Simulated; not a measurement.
**A series of single points on Cu$_{3}$N**

System: Cu$_{3}$N (Pm-3m, 4 atoms in the cell).
Method: Kohn-Sham DFT of a periodic cell, PBE, built-in PAW, no spin polarisation.

The 6 runs differ only in the geometry, by an even scaling of the cell at fixed fractional positions. The structure derives from an entry of the Crystallography Open Database.

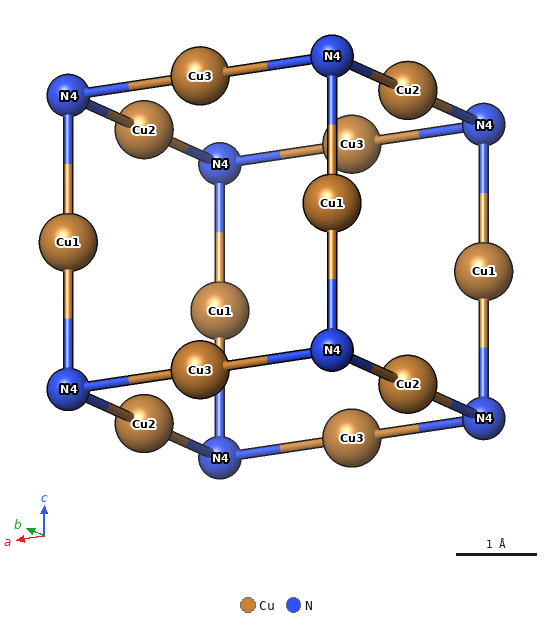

Figure 1. The structure of run 4 (ball-and-stick view of the cell of the calculation, seen at an oblique angle; atoms are numbered from 1 in the order of the input).

## Input of run 4
```yaml
crystal:
  lattice:
    - [3.807, 0.0, 0.0]
    - [0.0, 3.807, 0.0]
    - [0.0, 0.0, 3.807]
  atoms:
    - { symbol: Cu, position: [0.0, 0.0, 0.5] }
    - { symbol: Cu, position: [0.0, 0.5, 0.0] }
    - { symbol: Cu, position: [0.5, 0.0, 0.0] }
    - { symbol: "N", position: [0.0, 0.0, 0.0] }
hamiltonian:
  xc: pbe
  pseudopotentials: { kind: paw }
kpoints:
  mp_grid: { grid: [7, 7, 7] }
scf:
  occupations: { method: fermi_dirac, width: 0.05 }
output:
  forces: true
  stress: true
  eigenvalues: true
```

Command:
```bash
dft run input.yaml --threads 2 --pin off --max-ram 5120MiB --backend cpu --events-out ev --progress --plain --runs-dir out
```

Run 2 differs from it as follows:
```diff
-    - [3.807, 0.0, 0.0]
-    - [0.0, 3.807, 0.0]
-    - [0.0, 0.0, 3.807]
+    - [3.7555477468, 0.0, 0.0]
+    - [0.0, 3.7555477468, 0.0]
+    - [0.0, 0.0, 3.7555477468]
```

## Results, with one run withheld

```csv
run,volume per atom (Å³),"free energy per atom, from the lowest run given (meV)",pressure (GPa),gap on the mesh (eV)
1,12.966,32.34,10.77,0.88
2,13.242,?,?,?
3,13.518,6.50,4.49,0.94
4,13.794,1.11,1.84,0.97
5,14.070,0.00,−0.53,1.00
6,14.622,8.94,−4.52,1.06
```

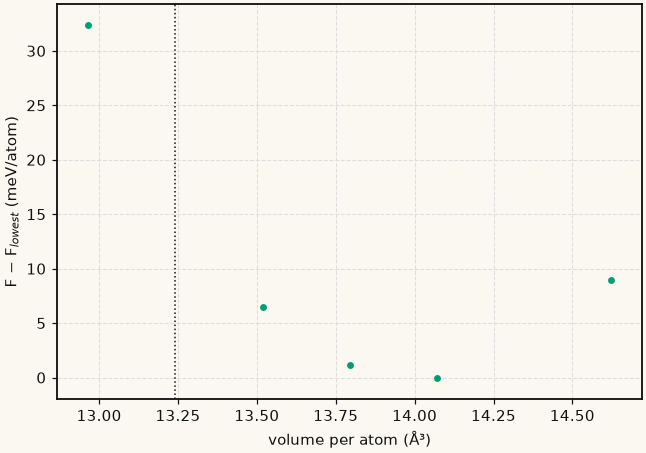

Figure 2. Free energy per atom of the runs given; the dotted line marks run 2.

Estimate the energy of run 2 from the others.

A cubic polynomial in V^(−2/3) (the Birch–Murnaghan form), fitted to the 5 runs given, misses them by at most 0.01 meV per atom. With x = V^(−2/3) − 0.17402 Å⁻², it reads F = 1.3269 + 1489.1 x + 3.9022e+05 x² + 7.8601e+05 x³ (meV per atom). At run 2 it gives 16.72 meV per atom, and the run itself gives 16.76. The slope of the fit gives a pressure −dF/dV of 7.44 GPa there, and the run prints 7.45 GPa. The fit has its minimum at 14.006 Å³ per atom, where V d²F/dV² gives 116 GPa: the bulk modulus at this level, since symmetry fixes the shape and the positions. The gap on the mesh goes, without turning, from 0.88 eV in run 1 to 1.06 eV in run 6; run 2 has 0.91 eV. These are gaps of this functional on this mesh, which can miss the band edges; they aren't the measured gap.

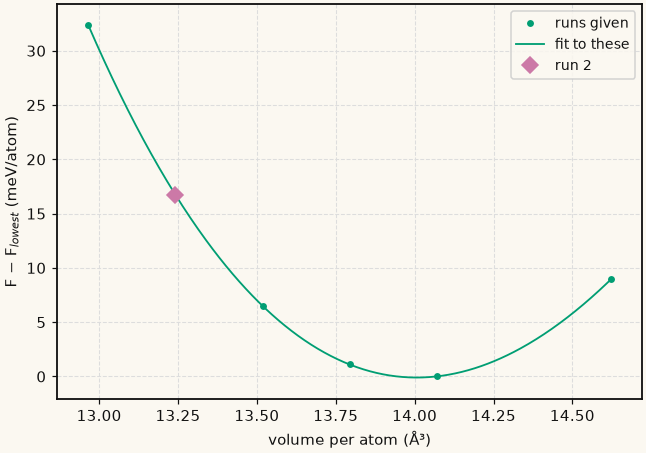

Figure 3. The fit and the withheld run.

## Output, shortened to warnings, some set-up lines, iterations and results (run 2)
```
Basis set: ecut = 420 eV, 1021 PW (Γ), exchange–correlation on 54×54×54 points (8 copies of the dense FFT grid, shifted against one another)
Symmetry: 48 space group operations
k-points: 20 of 343
Initial density: superposition of atomic densities (neutral atoms: chi_scale 0, normalization atom), corrected by the library's trained network
[...]
SCF iter   1: F=—  HF=-20258.271438 eV  |F-HF|=—  |Δ(HF+E_count)|=         —  Δρ=4.06e-3  dr2=4.85e-3  ethr=1.77e-3  ⟨swp⟩=6.0  Hψ=2664  notcnv=0  defer=9
SCF iter   2: F=—  HF=-20258.271738 eV  |F-HF|=—  |Δ(HF+E_count)|=   3.00e-4  Δρ=2.26e-3  dr2=1.11e-3  ethr=7.82e-6  ⟨swp⟩=2.0  Hψ=1373  notcnv=0  defer=22
SCF iter   3: F=—  HF=-20258.271395 eV  |F-HF|=—  |Δ(HF+E_count)|=   3.44e-4  Δρ=1.15e-3  dr2=4.33e-4  ethr=1.79e-6  ⟨swp⟩=3.0  Hψ=1337  notcnv=0  defer=22
SCF iter   4: F=—  HF=-20258.271435 eV  |F-HF|=—  |Δ(HF+E_count)|=   4.04e-5  Δρ=3.79e-4  dr2=4.52e-5  ethr=6.98e-7  ⟨swp⟩=2.1  Hψ=902  notcnv=0  defer=22
SCF iter   5: F=—  HF=-20258.271453 eV  |F-HF|=—  |Δ(HF+E_count)|=   1.84e-5  Δρ=1.82e-4  dr2=1.37e-5  ethr=7.29e-8  ⟨swp⟩=2.0  Hψ=1082  notcnv=0  defer=22
SCF iter   6: F=—  HF=-20258.271459 eV  |F-HF|=—  |Δ(HF+E_count)|=   5.90e-6  Δρ=4.02e-5  dr2=8.13e-7  ethr=2.21e-8  ⟨swp⟩=2.0  Hψ=1012  notcnv=0  defer=22
SCF iter   7: F=—  HF=-20258.271460 eV  |F-HF|=—  |Δ(HF+E_count)|=   1.02e-6  Δρ=2.54e-5  dr2=3.01e-7  ethr=1.31e-9  ⟨swp⟩=2.0  Hψ=1049  notcnv=0  defer=22
SCF iter   8: F=-20258.271461 eV  HF=-20258.271461 eV  |F-HF|=1.25e-8  |Δ(HF+E_count)|=   2.74e-7  Δρ=4.17e-6  dr2=1.66e-8  ethr=1.61e-10  ⟨swp⟩=6.5  Hψ=3042  notcnv=0
SCF 1 converged in 8 iterations: F = -20258.271461 eV  dr2 = 1.66e-8
SCF converged after 8 iterations
Free energy (F): -20258.271461 eV
Harris-Foulkes:  -20258.271461 eV  (|F-HF|=1.25e-8)
Internal energy: -20258.271444 eV  (E = F + TS)
E sigma→0 (E₀):  -20258.271452 eV
Entropy (-TS):   -0.000017 eV (-0.004 meV/atom)
Fermi energy:    12.185754 eV
--- Per-component energies (eV) ---
  E_band       = -1352.223309
  E_kinetic    = 1030.286223
  E_local      = -15226.005095  (includes V_loc(G=0)·N_el)
  E_nonlocal   = 1224.325189
  E_hartree    = 6711.849481
  E_xc         = -326.554306
  E_vxc        = -420.193732  (∫ρ·V_xc dr)
  E_paw        = -5121.548821  (= ΣΔE_a)
  E_vpaw       = -1384.331657  (= ΣTr[D̂ρ^β])
  E_aug_tail   = 0.000694  (compensation charges beyond the density's cutoff)
  E_ewald      = -8550.624808
  E_smearing   = -0.000017  (= −TS)
  E_closure    = 0.000000  (closes the sum)
  Σ components = -20258.271461   (vs F -20258.271461, Δ=0.00e0)
--- Forces (eV/Å), atoms counted from 1 ---
  atom   1  Cu     0.00000000     0.00000000    -0.00000000
  atom   2  Cu     0.00000000     0.00000000     0.00000000
  atom   3  Cu    -0.00000000    -0.00000000    -0.00000000
  atom   4  N     -0.00000000     0.00000000     0.00000000
  max |Σ_I F_I| component: 8.59e-29 eV/Å
--- Stress (GPa, compression-positive) ---
        7.449705       0.000000       0.000000
        0.000000       7.449705       0.000000
       -0.000000       0.000000       7.449705
  P = ⅓ Tr σ = 7.4497 GPa (74.497 kbar)
```
